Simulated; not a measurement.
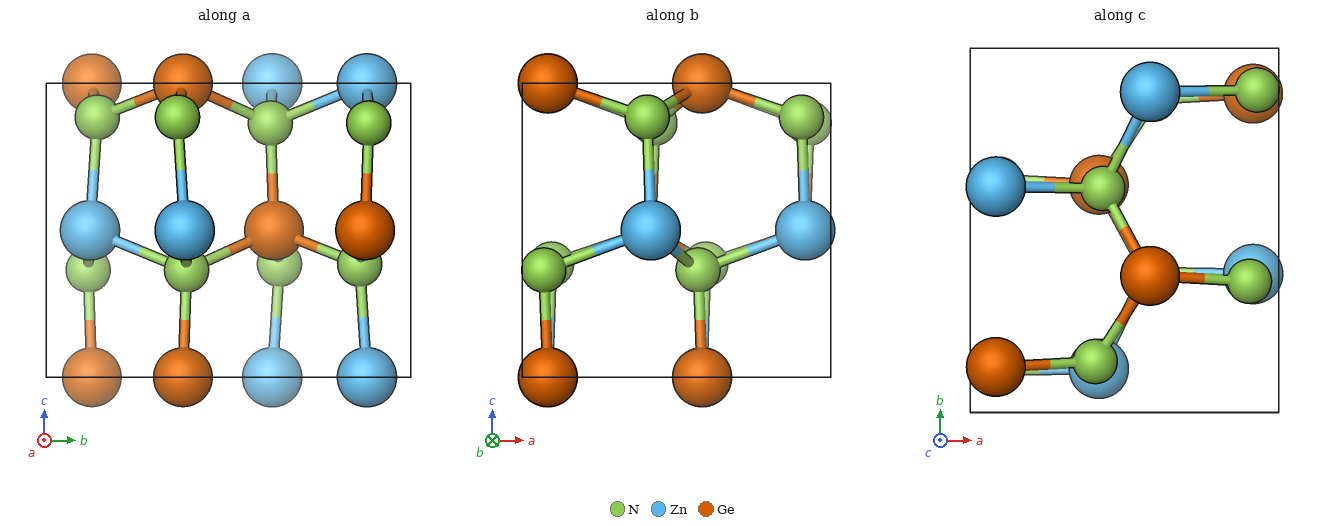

Shown here is a ball-and-stick view of the crystal, taken along the a axis, along the b axis and along the c axis. The lines enclose the conventional unit cell; boundary atoms appear with their images.

Cell parameters: a = 5.459 Å, b = 6.447 Å, c = 5.199 Å, α = 90.00°, β = 90.00°, γ = 90.00°.

Pairs joined by sticks: Ge–N up to 2.36 Å, N–Zn up to 2.51 Å (cut-off distances).

What ratio of elements does the structure have?

ZnGeN₂. The cell holds 4 Zn, 4 Ge, 8 N, counting shared atoms by their share.

What lies around Ge?

Each Ge has four N in a tetrahedral arrangement at about 1.9 Å.

What kind of network do the bonds form?

The bonds build a three-dimensional framework.

The picture shows a structure as deposited in the Crystallography Open Database, scaled to 100.3 % of the listed volume; the geometry isn't optimised. A calculation with the program used it as input.

Time and hardware: the run behind this (16 atoms in its input) took 3.7 min on one thread (processor not recorded). The program was a development build.
